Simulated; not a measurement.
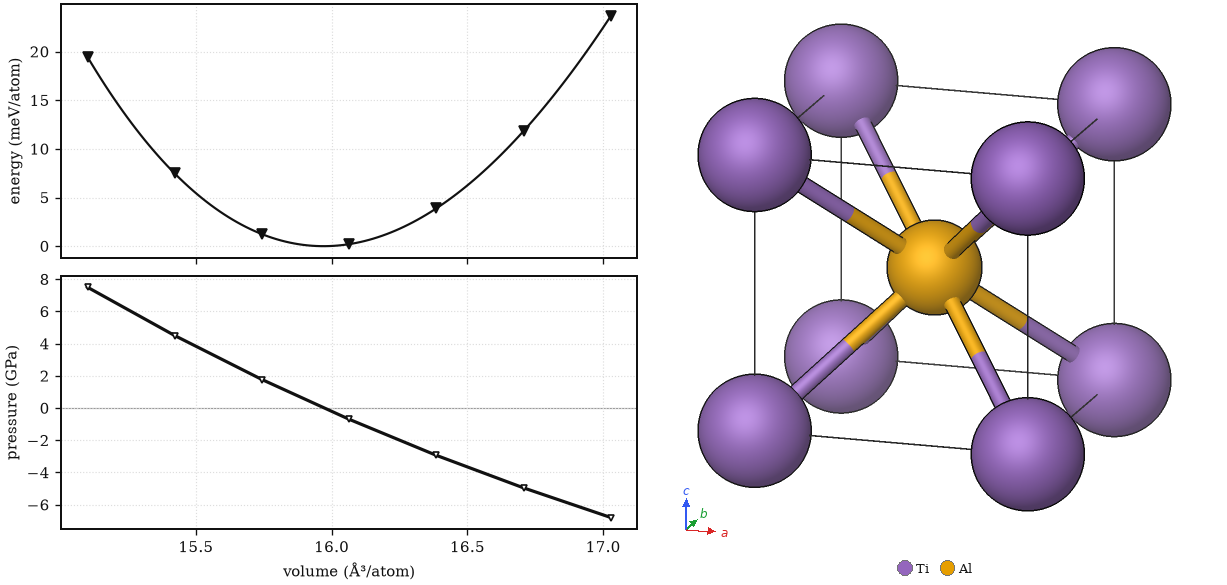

Calculation: plane-wave DFT, no spin polarisation; energies at scaled volumes of the given cell, shape and fractions fixed, counted from the fit's minimum, third-order Birch-Murnaghan fit. Level: r2SCAN.

```tsv
setting	value
k mesh	8×8×8
occupations	Fermi–Dirac
smearing width	0.05 eV
potentials	built-in PAW
wave cutoff	500 eV
density cutoff	2000 eV
```

Structure:
```
Ti Al
1.0
     3.17906    0.00000    0.00000
     0.00000    3.17906    0.00000
     0.00000    0.00000    3.17906
Ti Al
1 1
Direct
  0.00000 0.00000 0.00000
  0.50000 0.50000 0.50000
```

Caption: Energy and pressure against volume for TiAl, space group Pm-3m (No. 221). The conventional cell is drawn beside the plot.

A third-order Birch–Murnaghan fit gives V0 = 15.97 Å³/atom, B0 = 120 GPa and B′ = 3.9. The energy is 19.46 meV/atom at volume 15.10 Å³/atom and 23.66 meV/atom at 17.03 Å³/atom; the lowest computed point is at volume 16.06 Å³/atom (0.20 meV/atom), and no other minimum shows. The pressure falls from 7.50 GPa at volume 15.10 Å³/atom to −6.80 GPa at 17.03 Å³/atom, and changes sign near 15.97 Å³/atom.

Cost: the r2SCAN equation of state behind this (2 atoms in its input) took 10 s of wall time on 2 threads of Arm Neoverse V1. The host was shared, and the program was a development build.
